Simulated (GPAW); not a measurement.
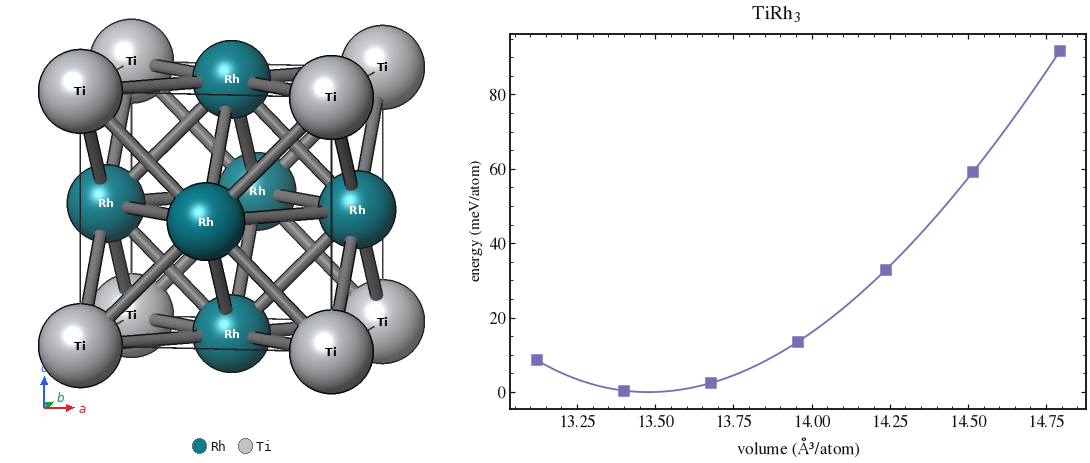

Plotted: energy against volume for TiRh₃, space group Pm-3m (No. 221). The conventional cell is drawn beside the plot.

Cell as given: a = 3.822 Å, b = 3.822 Å, c = 3.822 Å, α = 90.00°, β = 90.00°, γ = 90.00°; 4 atoms.

Computed with GPAW 26.7.0: PAW DFT in plane waves, on a grid or in atomic orbitals, no spin polarisation; energies at scaled volumes of the given cell, shape and fractions fixed, counted from the fit's minimum, third-order Birch-Murnaghan fit. Level: LDA.

k mesh 7×7×7; occupations Fermi–Dirac; smearing width 0.05 eV; potentials GPAW PAW data sets (gpaw data 1.2.1); wave cutoff 600 eV; program settings basis pw.

Question: How stiff is the solid, and where is its volume at rest?

Answer: A third-order Birch–Murnaghan fit gives V0 = 13.48 Å³/atom, B0 = 275 GPa and B′ = 4.9.

Cost: the LDA equation of state behind this (4 atoms in its input) took 5.7 min (wall time) on one thread of Arm Neoverse V1. The host was shared with other jobs.
